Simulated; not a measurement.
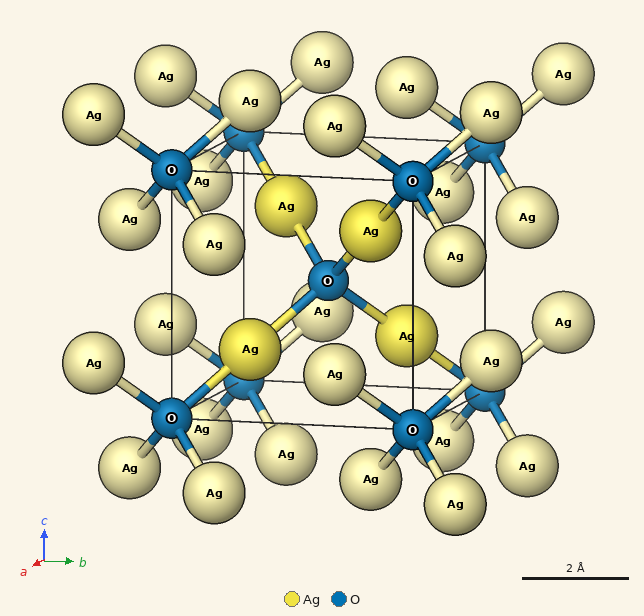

Ball-and-stick drawing of the structure, looking slightly off an axis. The lines enclose the conventional unit cell; boundary atoms appear with their images. The first bonded neighbours in the surrounding cells are also shown, in fainter colours. Cell: a = 4.76 Å, b = 4.76 Å, c = 4.76 Å, α = 90.00°, β = 90.00°, γ = 90.00°.

The structure was taken from a structure as deposited in the Crystallography Open Database. Earlier steps of the study may have refined or changed the cell and positions. It was run through an electronic-structure code as a DFT input.

Q: Characterise what is shown.

A: It has the composition Ag$_{2}$O. Its lattice is primitive cubic, its space group Pn-3m (No. 224). In terms of structure types, this is cuprite (Cu₂O) type. Atoms per cell: 6 (4 Ag, 2 O). Ag is coordinated by two O in a linear arrangement at about 2.1 Å. Each O has four Ag in a tetrahedral arrangement at about 2.1 Å. The bonds build a three-dimensional framework.

Level of theory and settings: DFT r2SCAN, scalar-relativistic, plane waves, PAW, an energy cutoff of 500 eV, Brillouin-zone sampling on a 6×6×6 mesh, Gaussian smearing of 0.05 eV, no spin polarisation.

Q: What does the calculation say: metal or gapped?

A: A semiconductor at this level, with a gap of 0.24 eV, direct.

Q: What are the atomic charges by Bader's partition?

A: Ag +0.51 e; O -1.02 e.

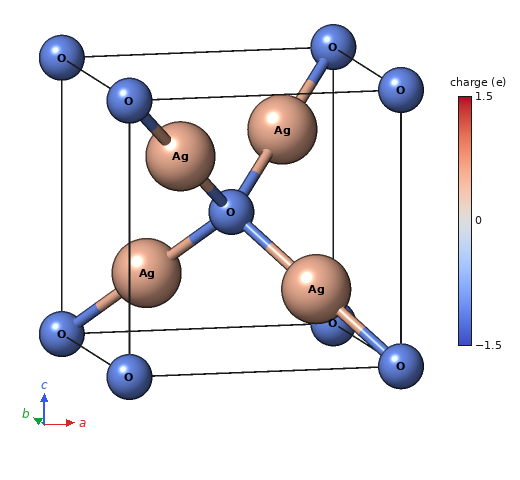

The atoms coloured by those charges. The run's cell of 6 atoms is drawn.

Q: Do the forces and the stress vanish for this geometry?

A: Yes. All forces vanish to within 0.01 eV/Å. The pressure is 0.0 GPa, close to zero.

Time and hardware: the r2SCAN single point behind this (6 atoms in its input) took 23 s of wall time on 4 threads of Arm Neoverse V2, with a peak memory of 0.86 GiB. The command was `dft run input.yaml --threads 4 --pin off --max-ram 7168MiB --backend cpu --events-out ev --progress --plain --runs-dir out`. The host was shared, and the program was a development build.
